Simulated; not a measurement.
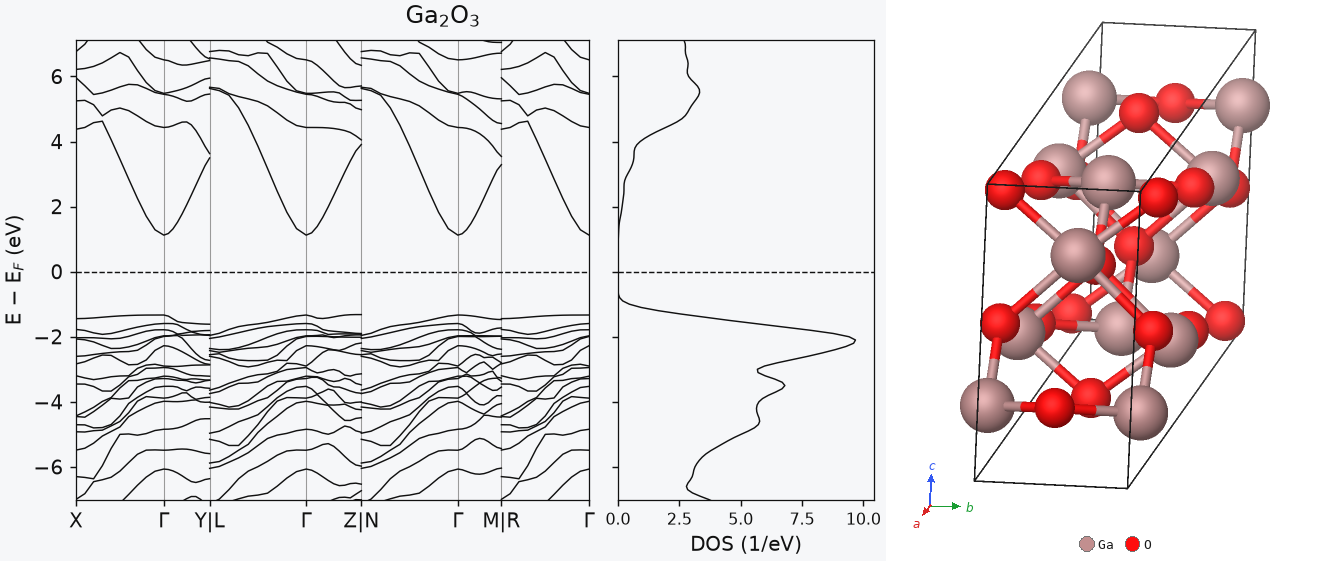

Band structure and density of states, beside the structure. Energies are counted from the Fermi level. The DOS curve is built from the levels of the k mesh with Gaussians 0.55 eV wide, which also blur the band edges; ripples of that width can come from the mesh.

System: Ga2O3, space group C2/m, 10 atoms in the primitive cell.

```xyz
10
Lattice="6.1070 -1.5186 0.0000 6.1070 1.5186 0.0000 -1.3860 0.0000 5.6300" Properties=species:S:1:pos:R:3 pbc="T T T"
Ga    3.2184    0.0000    3.8621
Ga    7.6096    0.0000    1.7679
Ga   10.8240    0.0000    1.1564
Ga    0.0041    0.0000    4.4736
O     5.1267    0.0000    4.1853
O     5.7013    0.0000    1.4447
O     9.4919    0.0000    2.4592
O     1.3361    0.0000    3.1708
O     8.9710    0.0000    5.0118
O     1.8570    0.0000    0.6182
```

Method: PBE, SSSP efficiency PAW, no spin polarisation, no spin-orbit coupling, 9×9×5 k mesh, 952 eV cutoff, Fermi-Dirac smearing of 0.05 eV.

Q: Is there a gap? Give its size, its kind and where the band edges lie.

A: The material is gapped. The gap along this path is 2.44 eV, from the valence-band top at Z to the conduction-band bottom at Γ; the smallest direct gap, at Γ, is only slightly larger at 2.46 eV. At Γ the top valence band lies only 0.01 eV lower.

Q: How many bands meet at the valence-band top?

A: The top valence level at Z is a single band, not degenerate (spin aside).

LDA, GGA and most meta-GGA functionals understate gaps. The cell is at 10 GPa in this functional. In reduced coordinates of the cell that was run, X is (0, 0.5, 0), Y is (0, 0, −0.5), L is (0, 0.5, −0.5), Z is (−0.5, −0.5, 0.5), N is (−0.5, 0, 0.5), M is (−0.5, −0.5, 0) and R is (−0.5, 0, 0).

The PBE band structure behind this (10 atoms in its input) took 2.7 min on 2 threads of Arm Neoverse V1, with a peak memory of 2.3 GiB. The command was `dft run input.yaml --threads 2 --pin off --max-ram 5120MiB --backend cpu --events-out ev --progress --plain --runs-dir out`. The host was shared with other jobs. The program was a development build.
